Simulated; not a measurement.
# Two runs on Ni₂Si

System: Ni₂Si (P6₃/mmc, 6 atoms in the cell).
Method of run 1: DFT PBEsol, scalar-relativistic, plane waves, PAW, no spin polarisation.

The structure derives from an entry of the Crystallography Open Database. Text and figures count atoms from 1; the logs count them from 0 in places.

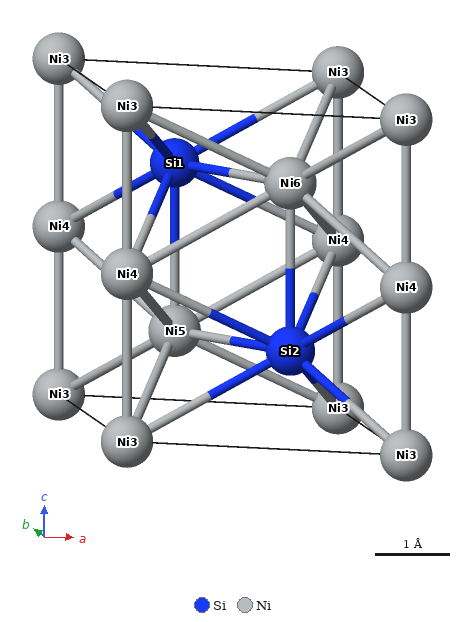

The structure (ball-and-stick view of the cell of the calculation, seen slightly off an axis; atoms are numbered from 1 in the order of the input).

## Input file, run 1
```yaml
crystal:
  lattice:
    - [3.9774913606, 0.0, 0.0]
    - [-1.9887456803, 3.4446085616, 0.0]
    - [0.0, 0.0, 4.6511190713]
  atoms:
    - { symbol: Si, position: [0.3333333333, 0.6666666667, 0.75] }
    - { symbol: Si, position: [0.6666666667, 0.3333333333, 0.25] }
    - { symbol: Ni, position: [0.0, 0.0, 0.0] }
    - { symbol: Ni, position: [0.0, 0.0, 0.5] }
    - { symbol: Ni, position: [0.3333333333, 0.6666666667, 0.25] }
    - { symbol: Ni, position: [0.6666666667, 0.3333333333, 0.75] }
basis:
  ecutwfc: 420
kpoints:
  mp_grid: { grid: [18, 18, 12] }
hamiltonian:
  xc: pbesol
scf:
  occupations: { method: gaussian, width: 0.15 }
output:
  forces: true
  stress: true
  eigenvalues: true
```

Command:
```bash
dft run input.yaml --threads 1 --pin off --max-ram 2560MiB --backend cpu --events-out ev --progress --plain --runs-dir out
```

Hardware: 1 thread of Arm Neoverse V2, 24 GiB of memory available, shared host.

## Output, shortened to warnings, some set-up lines, iterations and results (run 1)
```
Basis set: ecut = 420 eV, 1263 PW (Γ), exchange–correlation on 54×54×64 points (8 copies of the dense FFT grid, shifted against one another)
Symmetry: 24 space group operations
k-points: 259 of 3888
Initial density: superposition of atomic densities (neutral atoms: chi_scale 0, normalization atom), corrected by the library's trained network
[...]
SCF iter   1: F=—  HF=-24466.096322 eV  |F-HF|=—  |Δ(HF+E_count)|=         —  Δρ=1.89e-2  dr2=1.15e-1  ethr=1.77e-3  ⟨swp⟩=5.9  Hψ=45401  notcnv=0  defer=2
SCF iter   2: F=—  HF=-24466.075728 eV  |F-HF|=—  |Δ(HF+E_count)|=   2.06e-2  Δρ=4.06e-3  dr2=5.62e-3  ethr=1.43e-4  ⟨swp⟩=2.2  Hψ=22924  notcnv=0  defer=434
SCF iter   3: F=—  HF=-24466.074709 eV  |F-HF|=—  |Δ(HF+E_count)|=   1.02e-3  Δρ=1.42e-3  dr2=8.53e-4  ethr=7.03e-6  ⟨swp⟩=1.8  Hψ=13963  notcnv=0  defer=434
SCF iter   4: F=—  HF=-24466.074419 eV  |F-HF|=—  |Δ(HF+E_count)|=   2.90e-4  Δρ=3.77e-4  dr2=8.62e-5  ethr=1.07e-6  ⟨swp⟩=2.0  Hψ=17389  notcnv=0  defer=434
SCF iter   5: F=—  HF=-24466.074394 eV  |F-HF|=—  |Δ(HF+E_count)|=   2.52e-5  Δρ=2.19e-4  dr2=2.34e-5  ethr=1.08e-7  ⟨swp⟩=2.1  Hψ=16771  notcnv=0  defer=434
SCF iter   6: F=—  HF=-24466.074390 eV  |F-HF|=—  |Δ(HF+E_count)|=   3.65e-6  Δρ=2.87e-5  dr2=4.45e-7  ethr=2.93e-8  ⟨swp⟩=2.3  Hψ=16522  notcnv=0  defer=434
SCF iter   7: F=-24466.074390 eV  HF=-24466.074390 eV  |F-HF|=1.57e-8  |Δ(HF+E_count)|=   1.23e-7  Δρ=8.49e-6  dr2=2.07e-8  ethr=1.25e-10  ⟨swp⟩=9.0  Hψ=57037  notcnv=0
SCF 1 converged in 7 iterations: F = -24466.074390 eV  dr2 = 2.07e-8
SCF converged after 7 iterations
Free energy (F): -24466.074390 eV
Harris-Foulkes:  -24466.074390 eV  (|F-HF|=1.57e-8)
Internal energy: -24466.037113 eV  (E = F + TS)
E sigma→0 (E₀):  -24466.055751 eV
Entropy (-TS):   -0.037278 eV (-6.213 meV/atom)
Fermi energy:    17.673968 eV
--- Per-component energies (eV) ---
  E_band       = -1104.068701
  E_kinetic    = 1232.888233
  E_local      = -15816.965788  (includes V_loc(G=0)·N_el)
  E_nonlocal   = 2602.048780
  E_hartree    = 6766.444967
  E_xc         = -455.145612
  E_vxc        = -541.497211  (∫ρ·V_xc dr)
  E_paw        = -7385.331612  (= ΣΔE_a)
  E_vpaw       = -2113.441125  (= ΣTr[D̂ρ^β])
  E_aug_tail   = 0.001938  (compensation charges beyond the density's cutoff)
  E_ewald      = -11410.830296
  E_core_change = 0.852277  (= ΣΔE_core)
  E_smearing   = -0.037278  (= −TS)
  E_closure    = 0.000000  (closes the sum)
  Σ components = -24466.074390   (vs F -24466.074390, Δ=0.00e0)
--- Forces (eV/Å), atoms counted from 1 ---
  atom   1  Si     0.00000000     0.00000000     0.00000000
  atom   2  Si     0.00000000     0.00000000     0.00000000
  atom   3  Ni     0.00000000    -0.00000000     0.00000000
  atom   4  Ni    -0.00000000    -0.00000000     0.00000000
  atom   5  Ni     0.00000000    -0.00000000     0.00000000
  atom   6  Ni     0.00000000     0.00000000     0.00000000
  max |Σ_I F_I| component: 6.94e-18 eV/Å
--- Stress (GPa, compression-positive) ---
       -9.248679      -0.000000       0.000000
        0.000000      -9.248679       0.000000
        0.000000       0.000000      18.810637
  P = ⅓ Tr σ = 0.1044 GPa (1.044 kbar)
```

For run 2 the input was changed thus:
```diff
-  mp_grid: { grid: [18, 18, 12] }
+  mp_grid: { grid: [22, 22, 15] }
+  dispersion: d4
```

Predict how the results change.

The total energies belong to different models, so their difference says nothing on which is more stable or more accurate. The pressure goes from 0.10 to −3.89 GPa. The number of SCF iterations is the same. The irreducible k-points go from 259 to 416. On the same kind of shared host run 2 took about 1.6 times as long.

## Output, shortened to warnings, some set-up lines, iterations and results (run 2)
```
Basis set: ecut = 420 eV, 1263 PW (Γ), exchange–correlation on 54×54×64 points (8 copies of the dense FFT grid, shifted against one another)
Symmetry: 24 space group operations
k-points: 416 of 7260
Initial density: superposition of atomic densities (neutral atoms: chi_scale 0, normalization atom), corrected by the library's trained network
[...]
SCF iter   1: F=—  HF=-24467.859546 eV  |F-HF|=—  |Δ(HF+E_count)|=         —  Δρ=1.89e-2  dr2=1.15e-1  ethr=1.77e-3  ⟨swp⟩=5.8  Hψ=72868  notcnv=0  defer=4
SCF iter   2: F=—  HF=-24467.838975 eV  |F-HF|=—  |Δ(HF+E_count)|=   2.06e-2  Δρ=4.06e-3  dr2=5.63e-3  ethr=1.43e-4  ⟨swp⟩=2.2  Hψ=36903  notcnv=0  defer=692
SCF iter   3: F=—  HF=-24467.837951 eV  |F-HF|=—  |Δ(HF+E_count)|=   1.02e-3  Δρ=1.43e-3  dr2=8.55e-4  ethr=7.04e-6  ⟨swp⟩=1.7  Hψ=21855  notcnv=0  defer=692
SCF iter   4: F=—  HF=-24467.837662 eV  |F-HF|=—  |Δ(HF+E_count)|=   2.90e-4  Δρ=3.79e-4  dr2=8.68e-5  ethr=1.07e-6  ⟨swp⟩=2.0  Hψ=27927  notcnv=0  defer=692
SCF iter   5: F=—  HF=-24467.837636 eV  |F-HF|=—  |Δ(HF+E_count)|=   2.60e-5  Δρ=2.20e-4  dr2=2.35e-5  ethr=1.08e-7  ⟨swp⟩=2.1  Hψ=26918  notcnv=0  defer=692
SCF iter   6: F=—  HF=-24467.837632 eV  |F-HF|=—  |Δ(HF+E_count)|=   3.65e-6  Δρ=2.90e-5  dr2=4.50e-7  ethr=2.94e-8  ⟨swp⟩=2.3  Hψ=26798  notcnv=0  defer=692
SCF iter   7: F=-24467.837632 eV  HF=-24467.837632 eV  |F-HF|=1.42e-8  |Δ(HF+E_count)|=   1.18e-7  Δρ=8.19e-6  dr2=1.94e-8  ethr=1.25e-10  ⟨swp⟩=9.1  Hψ=91784  notcnv=0
SCF 1 converged in 7 iterations: F = -24467.837632 eV  dr2 = 1.94e-8
SCF converged after 7 iterations
Free energy (F): -24467.837632 eV
Harris-Foulkes:  -24467.837632 eV  (|F-HF|=1.42e-8)
Internal energy: -24467.800273 eV  (E = F + TS)
E sigma→0 (E₀):  -24467.818953 eV
Entropy (-TS):   -0.037359 eV (-6.226 meV/atom)
Fermi energy:    17.673521 eV
--- Per-component energies (eV) ---
  E_band       = -1104.071285
  E_kinetic    = 1232.887389
  E_local      = -15816.961362  (includes V_loc(G=0)·N_el)
  E_nonlocal   = 2602.047040
  E_hartree    = 6766.441701
  E_xc         = -455.145577
  E_vxc        = -541.497180  (∫ρ·V_xc dr)
  E_paw        = -7385.330160  (= ΣΔE_a)
  E_vpaw       = -2113.438492  (= ΣTr[D̂ρ^β])
  E_aug_tail   = 0.001938  (compensation charges beyond the density's cutoff)
  E_ewald      = -11410.830296
  E_disp       = -1.763223  (pairwise vdW)
  E_core_change = 0.852277  (= ΣΔE_core)
  E_smearing   = -0.037359  (= −TS)
  E_closure    = -0.000000  (closes the sum)
  Σ components = -24467.837632   (vs F -24467.837632, Δ=0.00e0)
--- Forces (eV/Å), atoms counted from 1 ---
  atom   1  Si    -0.00000000     0.00000000     0.00000000
  atom   2  Si    -0.00000000    -0.00000000     0.00000000
  atom   3  Ni     0.00000000     0.00000000     0.00000000
  atom   4  Ni    -0.00000000    -0.00000000     0.00000000
  atom   5  Ni     0.00000000     0.00000000     0.00000000
  atom   6  Ni     0.00000000     0.00000000     0.00000000
  max |Σ_I F_I| component: 2.78e-17 eV/Å
--- Stress (GPa, compression-positive) ---
      -13.238772       0.000000       0.000000
       -0.000000     -13.238772       0.000000
        0.000000       0.000000      14.799455
  P = ⅓ Tr σ = -3.8927 GPa (-38.927 kbar)
```

## The two runs side by side

```csv
quantity,run 1,run 2
outcome,converged,converged
free energy per atom (eV),−4077.6791,−4077.9729
"energy per atom, smearing taken to zero (eV)",−4077.6760,−4077.9698
gap on the mesh (eV),0.00,0.00
pressure (GPa),0.10,−3.89
largest force (eV/Å),0.000,0.000
SCF iterations,7,7
irreducible k-points,259,416
plane waves at Γ,1263,1263
wall time (shared host),34 s,53 s
```

For both runs: The run has no spin polarisation, so a magnetic state may lie lower.
